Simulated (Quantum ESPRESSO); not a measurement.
## Run report: Ge, band-structure run

The run: band-structure run of Ge (Cmcm, 2 atoms in the cell). Method and program: Kohn-Sham DFT of a periodic cell, PBEsol, GBRV 1.5 PBEsol, no spin polarisation (Quantum ESPRESSO 7.5).

The structure derives from a Materials Project entry.

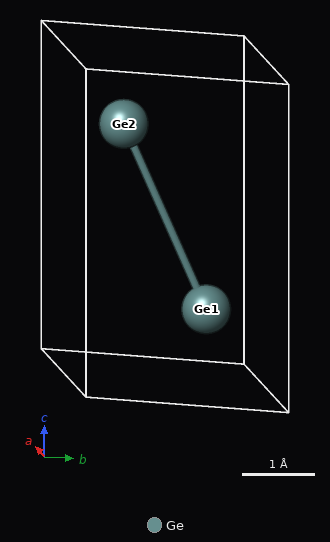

The input geometry (ball-and-stick view of the cell of the calculation, seen at an oblique angle; atoms are numbered from 1 in the order of the input). An atom can appear more than once, as a periodic image. Near neighbours in the periodic cell (some may lie outside the picture): Ge has 12 Ge at 2.92 to 2.99 Å.

## Summary

| quantity | value |
| --- | --- |
| outcome | converged |
| space group (tolerance 0.01 Å) | Cmcm (63) |
| electrons treated | 28 |
| free energy | −5800.6862 eV |
| gap on the k-point mesh | none (metallic) |
| pressure | 0.25 GPa |
| largest force (length of the vector) | 0.001 eV/Å |
| hardware | 2 threads of Arm Neoverse V2, 24 GiB of memory available, shared host |
| wall time | 23 s (CPU time 46 s) |
| peak memory | 0.24 GiB |

## The input
```
&CONTROL
  calculation = 'scf'
  prefix = 'pwscf'
  outdir = './tmp'
  pseudo_dir = './pseudo'
  tprnfor = .true.
  tstress = .true.
  disk_io = 'low'
/
&SYSTEM
  ibrav = 0
  celldm(1) = 8
  nat = 2
  ntyp = 1
  ecutwfc = 45
  ecutrho = 360
  nbnd = 21
  occupations = 'smearing'
  smearing = 'fd'
  degauss = 0.00367493
/
&ELECTRONS
  conv_thr = 4d-10
  electron_maxstep = 120
  mixing_beta = 0.5
/
ATOMIC_SPECIES
Ge    72.6300 ge_pbesol_v1.4.uspp.F.UPF
CELL_PARAMETERS alat
  0.3515015608998  -0.6129065926640   0.0000000000000
  0.3515015608998   0.6129065926640   0.0000000000000
  0.0000000000000   0.0000000000000   1.1167326588792
ATOMIC_POSITIONS crystal
Ge     0.3334466300    0.6665533700    0.2500000000
Ge     0.6665533700    0.3334466300    0.7500000000
K_POINTS automatic
10 10 6 0 0 0
```

## File bands.in
```
&CONTROL
  calculation = 'bands'
  prefix = 'pwscf'
  outdir = './tmp'
  pseudo_dir = './pseudo'
  disk_io = 'low'
  verbosity = 'high'
/
&SYSTEM
  ibrav = 0
  celldm(1) = 8
  nat = 2
  ntyp = 1
  ecutwfc = 45
  ecutrho = 360
  nbnd = 21
  occupations = 'smearing'
  smearing = 'fd'
  degauss = 0.00367493
/
&ELECTRONS
  conv_thr = 1d-08
  electron_maxstep = 120
  mixing_beta = 0.5
  diago_full_acc = .true.
  startingwfc = 'random'
/
ATOMIC_SPECIES
Ge    72.6300 ge_pbesol_v1.4.uspp.F.UPF
CELL_PARAMETERS alat
  0.3515015608998  -0.6129065926640   0.0000000000000
  0.3515015608998   0.6129065926640   0.0000000000000
  0.0000000000000   0.0000000000000   1.1167326588792
ATOMIC_POSITIONS crystal
Ge     0.3334466300    0.6665533700    0.2500000000
Ge     0.6665533700    0.3334466300    0.7500000000
K_POINTS crystal
60
 0.0000000000  0.0000000000  0.0000000000 1
 0.0474607699  0.0474607699  0.0000000000 1
 0.0949215398  0.0949215398  0.0000000000 1
 0.1423823097  0.1423823097  0.0000000000 1
 0.1898430797  0.1898430797  0.0000000000 1
 0.2373038496  0.2373038496  0.0000000000 1
 0.2847646195  0.2847646195  0.0000000000 1
 0.3322253894  0.3322253894  0.0000000000 1
 0.2214835929  0.3881502596  0.0000000000 1
 0.1107417965  0.4440751298  0.0000000000 1
 0.0000000000  0.5000000000  0.0000000000 1
 0.0000000000  0.5000000000  0.1666666667 1
 0.0000000000  0.5000000000  0.3333333333 1
 0.0000000000  0.5000000000  0.5000000000 1
 0.1107417965  0.4440751298  0.5000000000 1
 0.2214835929  0.3881502596  0.5000000000 1
 0.3322253894  0.3322253894  0.5000000000 1
 0.2906972157  0.2906972157  0.5000000000 1
 0.2491690420  0.2491690420  0.5000000000 1
 0.2076408684  0.2076408684  0.5000000000 1
 0.1661126947  0.1661126947  0.5000000000 1
 0.1245845210  0.1245845210  0.5000000000 1
 0.0830563473  0.0830563473  0.5000000000 1
 0.0415281737  0.0415281737  0.5000000000 1
 0.0000000000  0.0000000000  0.5000000000 1
 0.0000000000  0.0000000000  0.3333333333 1
 0.0000000000  0.0000000000  0.1666666667 1
 0.0000000000  0.0000000000  0.0000000000 1
-0.0714285714  0.0714285714  0.0000000000 1
-0.1428571429  0.1428571429  0.0000000000 1
-0.2142857143  0.2142857143  0.0000000000 1
-0.2857142857  0.2857142857  0.0000000000 1
-0.3571428571  0.3571428571  0.0000000000 1
-0.4285714286  0.4285714286  0.0000000000 1
-0.5000000000  0.5000000000  0.0000000000 1
-0.4580563473  0.5419436527  0.0000000000 1
-0.4161126947  0.5838873053  0.0000000000 1
-0.3741690420  0.6258309580  0.0000000000 1
-0.3322253894  0.6677746106  0.0000000000 1
-0.3322253894  0.6677746106  0.1250000000 1
-0.3322253894  0.6677746106  0.2500000000 1
-0.3322253894  0.6677746106  0.3750000000 1
-0.3322253894  0.6677746106  0.5000000000 1
-0.3741690420  0.6258309580  0.5000000000 1
-0.4161126947  0.5838873053  0.5000000000 1
-0.4580563473  0.5419436527  0.5000000000 1
-0.5000000000  0.5000000000  0.5000000000 1
-0.5000000000  0.5000000000  0.3750000000 1
-0.5000000000  0.5000000000  0.2500000000 1
-0.5000000000  0.5000000000  0.1250000000 1
-0.5000000000  0.5000000000  0.0000000000 1
 0.0000000000  0.0000000000  0.5000000000 1
-0.0625000000  0.0625000000  0.5000000000 1
-0.1250000000  0.1250000000  0.5000000000 1
-0.1875000000  0.1875000000  0.5000000000 1
-0.2500000000  0.2500000000  0.5000000000 1
-0.3125000000  0.3125000000  0.5000000000 1
-0.3750000000  0.3750000000  0.5000000000 1
-0.4375000000  0.4375000000  0.5000000000 1
-0.5000000000  0.5000000000  0.5000000000 1
```

Launch command:
```bash
OMP_NUM_THREADS=1 mpirun -n 2 pw.x -nk 2 -in pw.in > pw.out
OMP_NUM_THREADS=1 mpirun -n 2 pw.x -nk 2 -in bands.in > bands.out
```

## The program's output
```
This program is part of the open-source Quantum ESPRESSO suite
     for quantum simulation of materials; please cite
         "P. Giannozzi et al., J. Phys.:Condens. Matter 21 395502 (2009);
         "P. Giannozzi et al., J. Phys.:Condens. Matter 29 465901 (2017);
         "P. Giannozzi et al., J. Chem. Phys. 152 154105 (2020);
          URL
     in publications or presentations arising from this work. More details at

     Message from routine setup:
     using ibrav=0 with symmetry is DISCOURAGED, use correct ibrav instead

     K-points division:     npool     =       2
     Subspace diagonalization in iterative solution of the eigenvalue problem:
     a serial algorithm will be used

     G-vector sticks info
     --------------------
     sticks:   dense  smooth     PW     G-vecs:    dense   smooth      PW
     Sum         785     393    139                28333    10019    2033

     Using Slab Decomposition

     bravais-lattice index     =            0
     lattice parameter (alat)  =       8.0000  a.u.
     unit-cell volume          =     246.3603 (a.u.)^3
     number of atoms/cell      =            2
     number of atomic types    =            1
     number of electrons       =        28.00
     number of Kohn-Sham states=           21
     kinetic-energy cutoff     =      45.0000  Ry
     charge density cutoff     =     360.0000  Ry
     scf convergence threshold =      4.0E-10
     mixing beta               =       0.5000
     number of iterations used =            8  plain     mixing
     Exchange-correlation= SLA  PW   PSX  PSC
                           (   1   4  10   8   0   0   0)

     celldm(1)=   8.000000  celldm(2)=   0.000000  celldm(3)=   0.000000
     celldm(4)=   0.000000  celldm(5)=   0.000000  celldm(6)=   0.000000

     crystal axes: (cart. coord. in units of alat)
               a(1) = (   0.351502  -0.612907   0.000000 )
               a(2) = (   0.351502   0.612907   0.000000 )
               a(3) = (   0.000000   0.000000   1.116733 )

     reciprocal axes: (cart. coord. in units 2 pi/alat)
               b(1) = (  1.422469 -0.815785  0.000000 )
               b(2) = (  1.422469  0.815785 -0.000000 )
               b(3) = ( -0.000000  0.000000  0.895469 )

     PseudoPot. # 1 for Ge read from file:
     ge_pbesol_v1.4.uspp.F.UPF
     Pseudo is Ultrasoft + core correction, Zval = 14.0
     Generated by new atomic code, or converted to UPF format
     Using radial grid of  873 points,  6 beta functions with:
                l(1) =   0
                l(2) =   0
                l(3) =   1
                l(4) =   1
                l(5) =   2
                l(6) =   2
     Q(r) pseudized with  8 coefficients,  rinner =    1.400   1.400   1.400
                                                       1.400   1.400

     atomic species   valence    mass     pseudopotential
     Ge               14.00    72.63000     Ge( 1.00)

      8 Sym. Ops., with inversion, found ( 4 have fractional translation)

   Cartesian axes

     site n.     atom                  positions (alat units)
         1        Ge     tau(   1) = (   0.3515016   0.2041633   0.2791832  )
         2        Ge     tau(   2) = (   0.3515016  -0.2041633   0.8375495  )

     number of k points=   124  Fermi-Dirac smearing, width (Ry)=  0.0037

     Number of k-points >= 100: set verbosity='high' to print them.

     Dense  grid:    28333 G-vectors     FFT dimensions: (  36,  36,  54)

     Smooth grid:    10019 G-vectors     FFT dimensions: (  25,  25,  40)

     Initial potential from superposition of free atoms

     starting charge      27.9984, renormalised to      28.0000
     Starting wfcs are   18 randomized atomic wfcs +    3 random wfcs

     Self-consistent Calculation

     iteration #  1     ecut=    45.00 Ry     beta= 0.50
     Davidson diagonalization with overlap
     ethr =  1.00E-02,  avg # of iterations =  3.9

     Threshold (ethr) on eigenvalues was too large:
     Diagonalizing with lowered threshold

     Davidson diagonalization with overlap
     ethr =  1.91E-05,  avg # of iterations =  4.9

     total energy              =    -426.34218598 Ry
     estimated scf accuracy    <       0.00552194 Ry

     iteration #  2     ecut=    45.00 Ry     beta= 0.50
     Davidson diagonalization with overlap
     ethr =  1.97E-05,  avg # of iterations =  1.3

     total energy              =    -426.34255290 Ry
     estimated scf accuracy    <       0.00058493 Ry

     iteration #  3     ecut=    45.00 Ry     beta= 0.50
     Davidson diagonalization with overlap
     ethr =  2.09E-06,  avg # of iterations =  2.1

     total energy              =    -426.34257097 Ry
     estimated scf accuracy    <       0.00004713 Ry

     iteration #  4     ecut=    45.00 Ry     beta= 0.50
     Davidson diagonalization with overlap
     ethr =  1.68E-07,  avg # of iterations =  1.3

     total energy              =    -426.34257379 Ry
     estimated scf accuracy    <       0.00000025 Ry

     iteration #  5     ecut=    45.00 Ry     beta= 0.50
     Davidson diagonalization with overlap
     ethr =  9.11E-10,  avg # of iterations =  4.0

     total energy              =    -426.34257395 Ry
     estimated scf accuracy    <       0.00000009 Ry

     iteration #  6     ecut=    45.00 Ry     beta= 0.50
     Davidson diagonalization with overlap
     ethr =  3.32E-10,  avg # of iterations =  2.0

     total energy              =    -426.34257397 Ry
     estimated scf accuracy    <          7.8E-10 Ry

     iteration #  7     ecut=    45.00 Ry     beta= 0.50
     Davidson diagonalization with overlap
     ethr =  2.80E-12,  avg # of iterations =  2.0

     End of self-consistent calculation

     Number of k-points >= 100: set verbosity='high' to print the bands.

     the Fermi energy is    11.2197 ev

!    total energy              =    -426.34257397 Ry
     estimated scf accuracy    <          9.3E-12 Ry
     smearing contrib. (-TS)   =      -0.00062198 Ry
     internal energy E=F+TS    =    -426.34195199 Ry

     The total energy is F=E-TS. E is the sum of the following terms:
     one-electron contribution =    -224.78026634 Ry
     hartree contribution      =     141.18711251 Ry
     xc contribution           =    -115.24015102 Ry
     ewald contribution        =    -227.50864715 Ry

     convergence has been achieved in   7 iterations

     Forces acting on atoms (cartesian axes, Ry/au):

     atom    1 type  1   force =     0.00000000   -0.00002125    0.00000000
     atom    2 type  1   force =    -0.00000000    0.00002125    0.00000000

     Total force =     0.000030     Total SCF correction =     0.000001

     Computing stress (Cartesian axis) and pressure

          total   stress  (Ry/bohr**3)                   (kbar)     P=        2.47
  -0.00004544   0.00000000   0.00000000           -6.68        0.00        0.00
   0.00000000  -0.00003045   0.00000000            0.00       -4.48        0.00
   0.00000000   0.00000000   0.00012631            0.00        0.00       18.58

=------------------------------------------------------------------------------=
   JOB DONE.
=------------------------------------------------------------------------------=
```

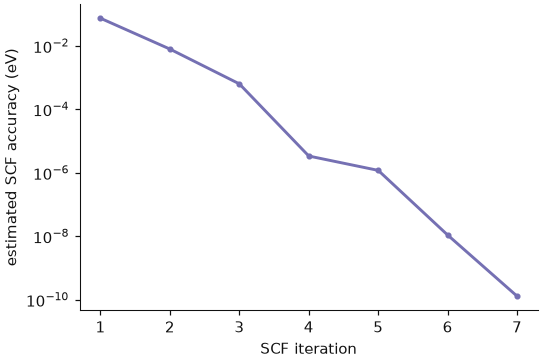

Convergence of the self-consistent field: estimated SCF accuracy against the iteration. The field takes 7 iterations in all.
